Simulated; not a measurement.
Zr$_{7}$SnO$_{16}$ (cell with a defect)

```
Sn Zr O
1.0
    -4.29744    0.00000   -5.29176
     5.18957    5.24208   -0.01199
     5.18957   -5.24208   -0.01199
Sn Zr O
1 7 16
Cartesian
  3.9674 -0.1751 -1.0720
  9.1382 -0.2409 -1.1452
  4.3884 -2.3830 -3.7798
  4.4050 2.8447 -3.7747
  1.7070 -2.8424 -1.5506
  1.6562 2.4018 -1.5359
  -3.0603 0.2203 -4.1784
  2.1529 0.2209 -4.1723
  5.6873 0.9200 -0.7976
  0.4556 0.9193 -0.7817
  0.9140 -3.5413 -3.4432
  0.9289 1.7234 -3.4314
  -1.4708 1.3545 -5.1711
  3.7064 1.3633 -5.1672
  2.7756 -1.3202 -2.8419
  2.8085 3.9359 -2.8103
  3.2717 -3.9903 -2.5292
  3.2694 1.2264 -2.4990
  2.3838 -1.3125 -0.1699
  7.5568 -1.3368 -0.1637
  5.1332 -1.6967 -1.8742
  5.1655 3.5302 -1.8724
  5.6168 -0.9184 -4.5321
  0.4230 -0.9030 -4.4947
```

These are results of DFT PBE, scalar-relativistic, plane waves, PAW, not measurements.

### What can the converged valence pseudo-density and electron localisation function tell about the bonding?

Zr–O (2.05 Å): ρ is about 0.77 e/Å³ halfway; the ELF peaks at about 0.85 in the valence shell of O, 0.6 Å from its nucleus, and drops to about 0.25 between the two atoms: no shared electron pair shows on this line.
Sn–O (2.06 Å): ρ at the midpoint is about 0.67 e/Å³; the ELF peaks at about 0.80 in the valence shell of O, 0.6 Å from its nucleus, and is about 0.25 at the midpoint: no localised pair shows between them.
Zr–O (2.09 Å): the density is about 0.7 e/Å³ at the midpoint; the ELF peaks at about 0.85 in the valence shell of O, 0.6 Å from its nucleus, and drops to about 0.20 between the two atoms: no shared electron pair shows on this line.

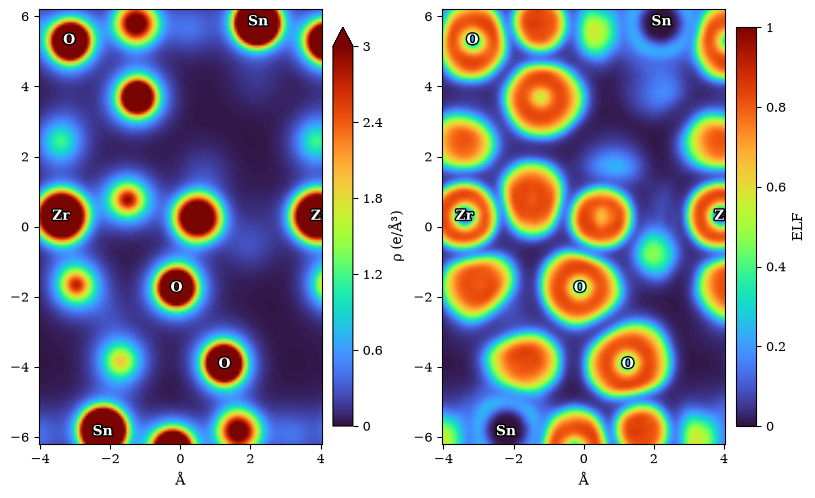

Computed valence pseudo-density and electron localisation function on the (101) plane of the calculation cell, in this order. Atoms just off the plane (Zr, 0.4 Å away and O, 0.3 Å away) can leave unmarked features too.

In a PAW calculation such maps are meaningful between the atoms, not at the nuclei.

Timing: the PBE relaxation behind this (24 atoms in its input) needed 19 s on 8 threads of Arm Neoverse V2, with a peak memory of 0.9 GiB. The command was `dft run input.yaml --threads 8 --pin off --max-ram 16384MiB --backend cpu --events-out ev --progress --plain --runs-dir out`. The host was shared with other jobs. The program was a development build.
